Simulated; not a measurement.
# Calculations on HgPt

## 1. Relaxation

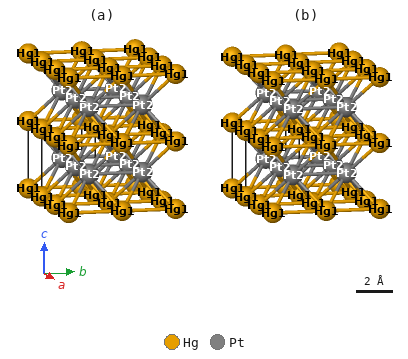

The structure of crystalline HgPt (set up in P4/mmm) before (left) and after (right) a relaxation, at one scale.

Style: ball-and-stick. Shown: the cell of the calculation, repeated 3 × 2 × 2 with one cell outlined, slightly off an axis.

Case: biaxial strain in the a-b plane of +3.0 %; c and atoms relaxed.

Method: DFT PBEsol, scalar-relativistic, plane waves, PAW.

Input file:
```yaml
crystal:
  lattice:
    - [3.0664181365, 0.0, 0.0]
    - [0.0, 3.0664181365, 0.0]
    - [0.0, 0.0, 3.802109606]
  atoms:
    - { symbol: Hg, position: [0.0, 0.0, 0.0] }
    - { symbol: Pt, position: [0.5, 0.5, 0.5] }
basis:
  ecutwfc: 420
kpoints:
  mp_grid: { grid: [14, 14, 12] }
hamiltonian:
  xc: pbesol
scf:
  occupations: { method: gaussian, width: 0.1 }
output:
  forces: true
  stress: true
  eigenvalues: true
relax:
  adjacent_minimum: "off"
  f_tol: 0.008
  max_steps: 40
  cell: { stress_tol: 0.05, fix: [a, b, gamma] }
```

Describe what moved and what it gained.

No atom moves by more than 0.005 Å relative to the cell. The volume changes by −2.5 %, with a = b unchanged at 3.066 Å, c 3.802 → 3.709 Å (−2.5 %). Some distances before and after: Hg1–Pt2 2.884 → 2.853 Å. The space group stays P4/mmm (No. 123). After 3 accepted moves (4 points after the start) the energy has fallen by 6.6 meV per atom. All forces vanish by symmetry, so only the cell relaxes. Pressure: −6.38 GPa at the start and −2.58 GPa at the end. The SCF was repeated once at an unchanged geometry on a basis and grid sized afresh for the cell, which shifted the energy by 0.1 meV per atom at most.

## 2. Relaxation

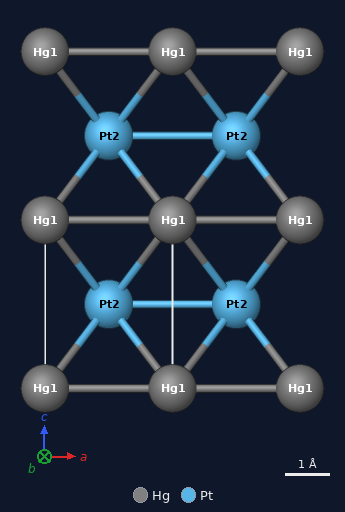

Starting structure of solid HgPt (set up in P4/mmm). The picture is a ball-and-stick view of the cell of the calculation, repeated 2 × 1 × 2 with one cell outlined, seen along the b axis.

Case: biaxial strain in the a-b plane of -1.0 %; c and atoms relaxed.

Method: DFT PBEsol, scalar-relativistic, plane waves, PAW.

Input file:
```yaml
crystal:
  lattice:
    - [2.947333937, 0.0, 0.0]
    - [0.0, 2.947333937, 0.0]
    - [0.0, 0.0, 3.895032855]
  atoms:
    - { symbol: Hg, position: [0.0, 0.0, 0.0] }
    - { symbol: Pt, position: [0.5, 0.5, 0.5] }
basis:
  ecutwfc: 420
kpoints:
  mp_grid: { grid: [14, 14, 12] }
hamiltonian:
  xc: pbesol
scf:
  occupations: { method: gaussian, width: 0.1 }
output:
  forces: true
  stress: true
  eigenvalues: true
relax:
  adjacent_minimum: "off"
  f_tol: 0.008
  max_steps: 40
  cell: { stress_tol: 0.05, fix: [a, b, gamma] }
```

Q: Predict the outcome.

A: After 3 accepted moves (4 points after the start) the energy has fallen by 1.7 meV per cell of the calculation. All forces vanish by symmetry, so only the cell relaxes. Pressure: 2.58 GPa at the start and 0.97 GPa at the end. The SCF was repeated once at an unchanged geometry on a basis and grid sized afresh for the cell, which shifted the energy by 0.1 meV per cell of the calculation at most. No atom moves by more than 0.005 Å relative to the cell. The volume changes by +0.9 %, with a = b unchanged at 2.947 Å, c 3.895 → 3.929 Å (+0.9 %). Among the contacts that change: Hg1–Pt2 2.852 → 2.864 Å. The space group stays P4/mmm (No. 123). The run took of the order of 21 core-seconds on a shared host.

After the run, drawn alike:

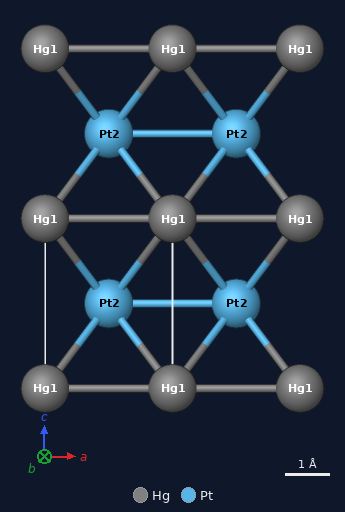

## 3. Series

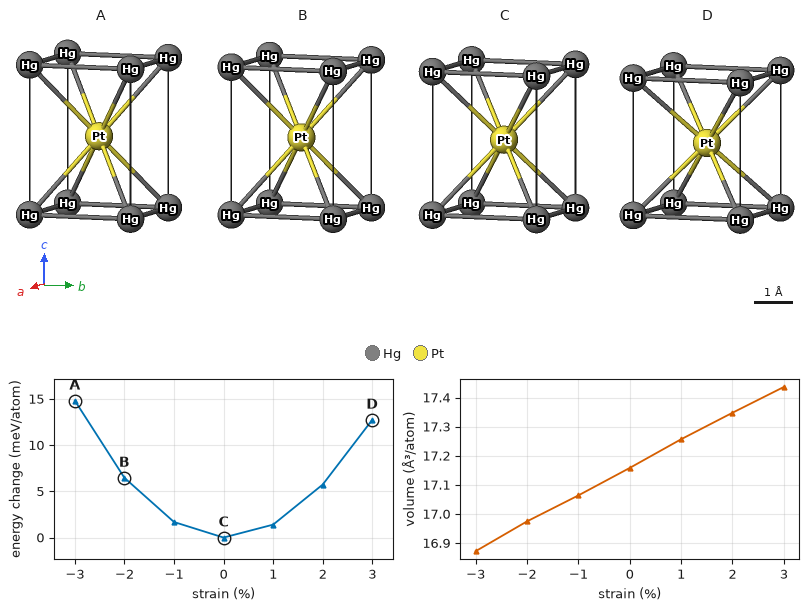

Members of a series of calculations on crystalline HgPt (set up in P4/mmm), marked on the first curve. The picture is a ball-and-stick view of the cell of the calculation, seen slightly off an axis.

These are results of an electronic-structure code, DFT PBEsol, scalar-relativistic, plane waves, PAW, not measurements. (plane-wave cutoff 420 eV; k-point mesh 14 × 14 × 12; occupations gaussian; smearing width 0.1 eV; no spin polarisation)

Question: Which kind of strain is it, and how does the structure respond?

Answer: Biaxial strain in the a–b plane, c and atoms relaxed. A (strain −3.0 %): energy change 14.8 meV/atom, volume 16.87 Å³ per atom. B (strain −2.0 %): energy change 6.5 meV/atom, volume 16.97 Å³ per atom. C (strain 0.0 %): energy change 0.0 meV/atom, volume 17.16 Å³ per atom. D (strain 3.0 %): energy change 12.7 meV/atom, volume 17.44 Å³ per atom. The rest compares A with D. The volume changes by +3.3 %, with a = b 2.888 → 3.066 Å (+6.2 %), c 4.046 → 3.709 Å (−8.3 %). Some distances before and after: Hg–Hg 2.888 → 3.066 Å, Pt–Pt 2.888 → 3.066 Å, Hg–Pt 2.875 → 2.853 Å.
